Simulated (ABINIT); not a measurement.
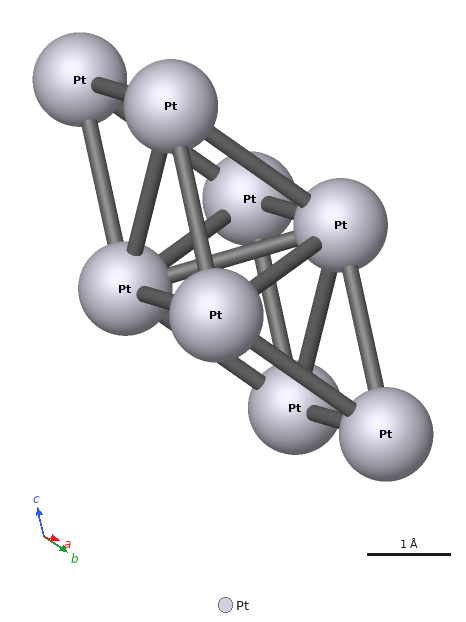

The input geometry (ball-and-stick view of the reduced cell, seen slightly off an axis). An atom can appear more than once, as a periodic image. Near neighbours in the periodic cell (some may lie outside the picture): Pt has 12 Pt at 2.75 to 2.76 Å.

**Single-point calculation, with input and output: Pt**

- system: Pt (I4/mmm, 1 atom in the cell)
- method: Kohn-Sham DFT of a periodic cell, PBE, JTH PAW PBE v2.0, no spin polarisation (ABINIT 10.8.3)

The structure derives from an entry of the Crystallography Open Database. The geometry was changed: biaxial strain of -1 %.

The program's output:
```
.Version 10.8.3 of ABINIT
 Symmetries : space group I4/m m m (#139); Bravais tI (body-center tetrag.)
================================================================================
 Values of the parameters that define the memory need of the present run
     intxc =       0    ionmov =       0      iscf =      17    lmnmax =      18
     lnmax =       6     mgfft =      20  mpssoang =       3    mqgrid =    3001
     natom =       1  nloc_mem =       2    nspden =       1   nspinor =       1
    nsppol =       1      nsym =      16    n1xccc =       1    ntypat =       1
    occopt =       3   xclevel =       2
       mpw =         318          nfft =        8000          nkpt =         163
 PAW method is used; the additional fine FFT grid is defined by:
   mgfftf=        30    nfftf =     27000
================================================================================
================================================================================

--------------------------------------------------------------------------------
------------- Echo of variables that govern the present computation ------------
--------------------------------------------------------------------------------
 -outvars: echo values of preprocessed input variables --------
            acell      1.8897261259E+00  1.8897261259E+00  1.8897261259E+00 Bohr
              amu      1.95080000E+02
          chkprim           0
      chksymtnons           0
             ecut      1.60000000E+01 Hartree
                       outvar_i_n : Printing only first  50 k-points.
              ixc          11
                       outvar_i_n : Printing only first  50 k-points.
         kptrlatt       12    0    0      0   12    0      0    0   12
          kptrlen      6.22566506E+01
            natom           1
            nband           9
            ngfft          20      20      20
          ngfftdg          30      30      30
             nkpt         163
            nstep         100
             nsym          16
           ntypat           1
                       prtocc : prtvol=0, do not print more k-points.
           occopt           3
        pawecutdg      3.20000000E+01 Hartree
         pawxcdev           0
           prtden           0
        prtebands           0
           prteig           0
            prtwf           0
            rprim      0.0000000000E+00  1.9412910000E+00  1.9609000000E+00
                       1.9412910000E+00  0.0000000000E+00  1.9609000000E+00
                       1.9412910000E+00  1.9412910000E+00  0.0000000000E+00
          spgroup         139
           tolsym      1.00000000E-06
           tolvrs      1.00000000E-09
           tsmear      1.83747000E-03 Hartree
            typat      1
           useylm           1
                       outvars : Printing only first  50 k-points.
            znucl       78.00000

================================================================================

 chkinp: Checking input parameters for consistency.

================================================================================
== DATASET  1 ==================================================================

--- !DatasetInfo
iteration_state: {dtset: 1, }
dimensions: {natom: 1, nkpt: 163, mband: 9, nsppol: 1, nspinor: 1, nspden: 1, mpw: 318, }
cutoff_energies: {ecut:  16.0, pawecutdg:  32.0, }
electrons: {nelect:   1.00000000E+01, charge:   0.00000000E+00, occopt:   3.00000000E+00, tsmear:   1.83747000E-03, }
meta: {optdriver: 0, ionmov: 0, optcell: 0, iscf: 17, paral_kgb: 0, }
...

 Exchange-correlation functional for the present dataset will be:
  GGA: Perdew-Burke-Ernzerhof functional - ixc=11
  J.P.Perdew, K.Burke, M.Ernzerhof, PRL 77, 3865 (1996)

 Real(R)+Recip(G) space primitive vectors, cartesian coordinates (Bohr,Bohr^-1):
 R(1)=  0.0000000  3.6685083  3.7055640  G(1)= -0.1362952  0.1362952  0.1349322
 R(2)=  3.6685083  0.0000000  3.7055640  G(2)=  0.1362952 -0.1362952  0.1349322
 R(3)=  3.6685083  3.6685083  0.0000000  G(3)=  0.1362952  0.1362952 -0.1349322
 Unit cell volume ucvol=  9.9738613E+01 bohr^3
 Angles (23,13,12)=  6.01665059E+01  6.01665059E+01  5.96669882E+01 degrees

 Coarse grid specifications (used for wave-functions):

 getcut: wavevector=  0.0000  0.0000  0.0000  ngfft=  20  20  20
         ecut(hartree)=     16.000   => boxcut(ratio)=   2.13024

 Fine grid specifications (used for densities):

 getcut: wavevector=  0.0000  0.0000  0.0000  ngfft=  30  30  30
         ecut(hartree)=     32.000   => boxcut(ratio)=   2.26200

 getcut : COMMENT -
  Note that boxcut > 2.2 ; recall that boxcut=Gcut(box)/Gcut(sphere) = 2
  is sufficient for exact treatment of convolution.
  Such a large boxcut is a waste : you could raise ecut
  e.g. ecut=   40.933048 Hartrees makes boxcut=2

--- Pseudopotential description ------------------------------------------------
- pspini: atom type   1  psp file is ./Pt.GGA_PBE-JTH.xml
 Pseudopotential format is: paw10
 basis_size (lnmax)=  6 (lmn_size= 18), orbitals=   0   0   1   1   2   2
 Spheres core radius: rc_sph= 2.51621648
 Shapefunction is SIN type: shapef(r)=[sin(pi*r/rshp)/(pi*r/rshp)]**2
 Radius for shape functions =  2.25451594
 Compensation charge density is not taken into account in XC energy/potential

   3.18926860E+02                                ecore*ucvol(ha*bohr**3)
--------------------------------------------------------------------------------

================================================================================

--- !BeginCycle
iteration_state: {dtset: 1, }
solver: {iscf: 17, nstep: 100, nline: 4, wfoptalg: 10, }
tolerances: {tolvrs: 1.00E-09, }
...

     iter   Etot(hartree)      deltaE(h)  residm     nres2
 ETOT  1  -26.908015323104    -2.691E+01 6.725E-01 9.816E+00
 ETOT  2  -27.049047973132    -1.410E-01 5.446E-02 5.289E+00
 ETOT  3  -27.020609853603     2.844E-02 1.767E-02 7.299E-01
 ETOT  4  -27.020786183061    -1.763E-04 5.278E-03 3.378E-01
 ETOT  5  -27.019911185026     8.750E-04 5.690E-03 6.266E-02
 ETOT  6  -27.020005005828    -9.382E-05 2.226E-03 5.069E-02
 ETOT  7  -27.019972782623     3.222E-05 1.621E-03 3.341E-02
 ETOT  8  -27.020929918486    -9.571E-04 9.148E-04 3.515E-01
 ETOT  9  -27.020261432852     6.685E-04 4.963E-04 1.360E-01
 ETOT 10  -27.019942843569     3.186E-04 2.582E-04 1.983E-03
 ETOT 11  -27.019978443702    -3.560E-05 1.362E-04 1.744E-03
 ETOT 12  -27.019974111567     4.332E-06 9.876E-05 9.968E-05
 ETOT 13  -27.019976932151    -2.821E-06 6.544E-05 6.864E-04
 ETOT 14  -27.019975024573     1.908E-06 7.693E-05 3.320E-06
 ETOT 15  -27.019975329435    -3.049E-07 3.030E-05 1.088E-05
 ETOT 16  -27.019975315488     1.395E-08 5.799E-05 6.197E-06
 ETOT 17  -27.019975310709     4.779E-09 1.900E-05 3.363E-06
 ETOT 18  -27.019975304553     6.156E-09 4.214E-05 1.011E-06
 ETOT 19  -27.019975303118     1.435E-09 1.356E-05 1.338E-07
 ETOT 20  -27.019975303057     6.131E-11 2.974E-05 1.334E-08
 ETOT 21  -27.019975303089    -3.255E-11 1.037E-05 1.246E-08
 ETOT 22  -27.019975303082     7.400E-12 2.187E-05 9.535E-09
 ETOT 23  -27.019975303054     2.742E-11 9.502E-06 1.477E-09
 ETOT 24  -27.019975303052     2.512E-12 1.993E-05 1.167E-10

 At SCF step   24       nres2   =  1.17E-10 < tolvrs=  1.00E-09 =>converged.

 Cartesian components of stress tensor (hartree/bohr^3)
  sigma(1 1)= -6.06427853E-04  sigma(3 2)=  0.00000000E+00
  sigma(2 2)= -6.06427853E-04  sigma(3 1)=  0.00000000E+00
  sigma(3 3)= -5.83383512E-04  sigma(2 1)=  0.00000000E+00

--- !ResultsGS
iteration_state: {dtset: 1, }
comment   : Summary of ground state results
lattice_vectors:
- [  0.0000000,   3.6685083,   3.7055640, ]
- [  3.6685083,   0.0000000,   3.7055640, ]
- [  3.6685083,   3.6685083,   0.0000000, ]
lattice_lengths: [   5.21432,    5.21432,    5.18805, ]
lattice_angles: [ 60.167,  60.167,  59.667, ] # degrees, (23, 13, 12)
lattice_volume:   9.9738613E+01
convergence: {deltae:  2.512E-12, res2:  1.167E-10, residm:  1.993E-05, diffor: null, }
etotal    :  -2.70199753E+01
entropy   :   0.00000000E+00
fermie    :   3.55804736E-01
cartesian_stress_tensor: # hartree/bohr^3
- [ -6.06427853E-04,   0.00000000E+00,   0.00000000E+00, ]
- [  0.00000000E+00,  -6.06427853E-04,   0.00000000E+00, ]
- [  0.00000000E+00,   0.00000000E+00,  -5.83383512E-04, ]
pressure_GPa:   1.7616E+01
xred      :
- [  0.0000E+00,   0.0000E+00,   0.0000E+00, Pt]
cartesian_forces: # hartree/bohr
- [ -0.00000000E+00,  -0.00000000E+00,  -0.00000000E+00, ]
force_length_stats: {min:   0.00000000E+00, max:   0.00000000E+00, mean:   0.00000000E+00, }
...

 Integrated electronic density in atomic spheres:
 ------------------------------------------------
 Atom  Sphere_radius  Integrated_density
    1        2.51622          8.67718003

================================================================================

 ----iterations are completed or convergence reached----

 Mean square residual over all n,k,spin=   41.453E-09; max=  19.926E-06
 reduced coordinates (array xred) for    1 atoms
       0.000000000000      0.000000000000      0.000000000000
 rms dE/dt=  0.0000E+00; max dE/dt=  0.0000E+00; dE/dt below (all hartree)
    1       0.000000000000      0.000000000000      0.000000000000

 cartesian coordinates (angstrom) at end:
    1      0.00000000000000     0.00000000000000     0.00000000000000

 cartesian forces (hartree/bohr) at end:
    1     -0.00000000000000    -0.00000000000000    -0.00000000000000
 frms,max,avg= 0.0000000E+00 0.0000000E+00   0.000E+00  0.000E+00  0.000E+00 h/b

 cartesian forces (eV/Angstrom) at end:
    1     -0.00000000000000    -0.00000000000000    -0.00000000000000
 frms,max,avg= 0.0000000E+00 0.0000000E+00   0.000E+00  0.000E+00  0.000E+00 e/A
 length scales=  1.889726125908  1.889726125908  1.889726125908 bohr
              =  1.000000000000  1.000000000000  1.000000000000 angstroms
 Fermi (or HOMO) energy (hartree) =   0.35580   Average Vxc (hartree)=  -0.46096
 Eigenvalues (hartree) for nkpt= 163  k points:
 kpt#   1, nband=  9, wtk=  0.00058, kpt=  0.0000  0.0000  0.0000 (reduced coord)
  -0.02915    0.20830    0.21289    0.21289    0.29058    0.29576    0.92084    1.10012
   1.10962
      occupation numbers for kpt#   1
   2.00000    2.00000    2.00000    2.00000    2.00000    2.00000    0.00000    0.00000
   0.00000
 prteigrs : prtvol=0 or 1, do not print more k-points.

--- !EnergyTerms
iteration_state     : {dtset: 1, }
comment             : Components of total free energy in Hartree
kinetic             :  8.25227850149358E+00
hartree             :  1.97803443274186E+00
xc                  : -2.92564125075736E+00
Ewald energy        : -3.11401803790131E+01
psp_core            :  3.19762676357241E+00
local_psp           : -8.79476071055851E+00
PAW spherical_terms :  2.41322131623403E+00
internal            : -2.70194213262871E+01
'-kT*entropy'       : -5.55510188484947E-04
total_energy        : -2.70199768364756E+01
total_energy_eV     : -7.35251026054798E+02
...

--- !EnergyTermsDC
iteration_state     : {dtset: 1, }
comment             : '"Double-counting" decomposition of free energy'
band_energy         :  2.17411880189755E+00
Ewald energy        : -3.11401803790131E+01
psp_core            :  3.19762676357241E+00
xc_dc               : -1.50309018122171E+00
PAW spherical_terms :  2.52105201901540E-01
internal            : -2.70194197928633E+01
'-kT*entropy'       : -5.55510188484947E-04
total_energy_dc     : -2.70199753030518E+01
total_energy_dc_eV  : -7.35250984328211E+02
...

--- !EnergyTermsWithPAWCore
iteration_state     : {dtset: 1, }
comment             : 'Components of total free energy, including PAW core contributions'
Total energy        : -1.84137377170917E+04
Total energy DC     : -1.84137377155583E+04
Total energy (eV)   : -5.01063329251972E+05
Total energy DC (eV): -5.01063329210245E+05
...

 Cartesian components of stress tensor (hartree/bohr^3)
  sigma(1 1)= -6.06427853E-04  sigma(3 2)=  0.00000000E+00
  sigma(2 2)= -6.06427853E-04  sigma(3 1)=  0.00000000E+00
  sigma(3 3)= -5.83383512E-04  sigma(2 1)=  0.00000000E+00

-Cartesian components of stress tensor (GPa)         [Pressure=  1.7616E+01 GPa]
- sigma(1 1)= -1.78417234E+01  sigma(3 2)=  0.00000000E+00
- sigma(2 2)= -1.78417234E+01  sigma(3 1)=  0.00000000E+00
- sigma(3 3)= -1.71637355E+01  sigma(2 1)=  0.00000000E+00

== END DATASET(S) ==============================================================
================================================================================

 -outvars: echo values of variables after computation  --------
            acell      1.8897261259E+00  1.8897261259E+00  1.8897261259E+00 Bohr
           etotal     -2.7019975303E+01
            fcart     -0.0000000000E+00 -0.0000000000E+00 -0.0000000000E+00
            rprim      0.0000000000E+00  1.9412910000E+00  1.9609000000E+00
                       1.9412910000E+00  0.0000000000E+00  1.9609000000E+00
                       1.9412910000E+00  1.9412910000E+00  0.0000000000E+00
           strten     -6.0642785344E-04 -6.0642785344E-04 -5.8338351239E-04
                       0.0000000000E+00  0.0000000000E+00  0.0000000000E+00
 Calculation completed.
```

This output came from the following input.

The input:
```
# Pseudopotentials
pp_dirpath "./"
pseudos "Pt.GGA_PBE-JTH.xml"

# Structure
acell 3*1.0 Angstrom
rprim
     0.0000000000     1.9412910000     1.9609000000
     1.9412910000     0.0000000000     1.9609000000
     1.9412910000     1.9412910000     0.0000000000
ntypat 1
znucl 78
natom 1
typat 1
xred
     0.0000000000     0.0000000000     0.0000000000
chkprim 0
chksymtnons 0
tolsym 1.0e-6

# Plane-wave basis
ecut 16.0
pawecutdg 32.0
pawxcdev 0

# k points
kptopt 1
ngkpt 12 12 12
nshiftk 1
shiftk 0.0 0.0 0.0

# Exchange and correlation
ixc 11

# Bands and occupations
nband 9
occopt 3
tsmear 0.00183747

# SCF cycle
nstep 100
tolvrs 1.0e-9

# Output
iomode 3
prtwf 0
prtden 0
prteig 0
prtebands 0
```

Launched with:
```bash
abinit run.abi > log 2>&1
```

Key numbers:

| quantity | value |
| --- | --- |
| outcome | converged |
| space group (tolerance 0.01 Å) | I4/mmm (139) |
| electrons treated | 10 |
| free energy | −735.2510 eV |
| Fermi energy | 9.682 eV |
| gap on the k-point mesh | none (metallic) |
| pressure | 17.62 GPa |
| largest force (length of the vector) | under 0.001 eV/Å |
| hardware | 1 thread of Arm Neoverse V1, 24 GiB of memory available, shared host |
| wall time | 26 s |
| peak memory | 0.1 GiB |

Spin–orbit coupling is left out, which matters for Pt. The cell is under a pressure of 17.6 GPa at this level, so it is not at its volume of zero pressure.
